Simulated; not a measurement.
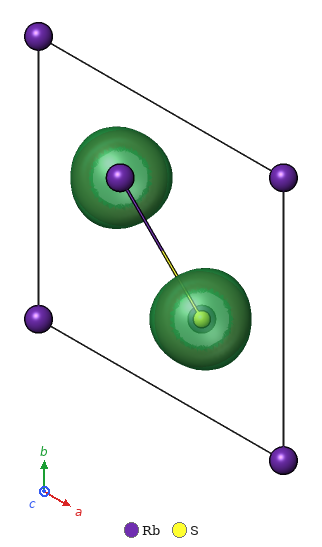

Figure 1: Rb$_{2}$S. Where the hole sits when 0.2 electron is taken from the 6-atom cell of the calculation (uniform compensating background, atoms fixed); the change of density for each carrier, counted positive where the carrier is: green surfaces at +0.01 and red ones at −0.01 1/Å³, in the conventional cell seen along the c axis (the regions close to the nuclei are left out). Cores are masked to 1.0 Å (Rb) and 0.7 Å (S).

Space group P6_3/mmc; the calculation finds a residual pressure of about −3 GPa at this fixed cell.

The calculation used an electronic-structure code, DFT PBE, scalar-relativistic, plane waves, PAW.

In a PAW calculation such maps are meaningful between the atoms, not at the nuclei.

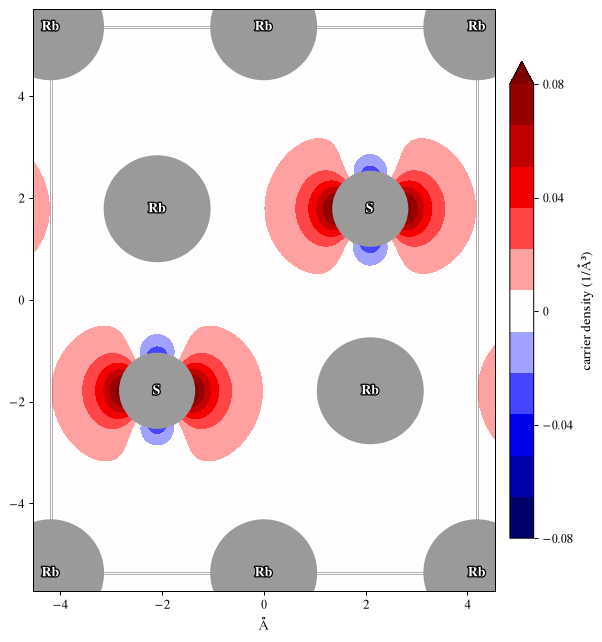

The same field as a map on the (110) plane of the conventional cell, with grey discs over the atomic cores.

Where does the doped charge go?

Summed over atomic cells sized by the Bader volumes, the hole divides as S about 70 % and Rb about 30 %; the most favoured element is S, which fills 45 % of the volume. Over the whole cell, outside the cores, it is densest at the edge of the masked core of S. Screening moves a further 0.1 e the other way for each carrier. These are shares of the net change, screening included; the states that take the carrier can be more concentrated.

Run times: two timed runs behind this (inputs of 6 atoms) needed 16 s of wall time each, on 2 threads of Arm Neoverse V2. Launch command: `dft run input.yaml --threads 2 --pin off --max-ram 4096MiB --backend cpu --events-out ev --progress --plain --runs-dir out`. The hosts were shared, and the program was a development build.
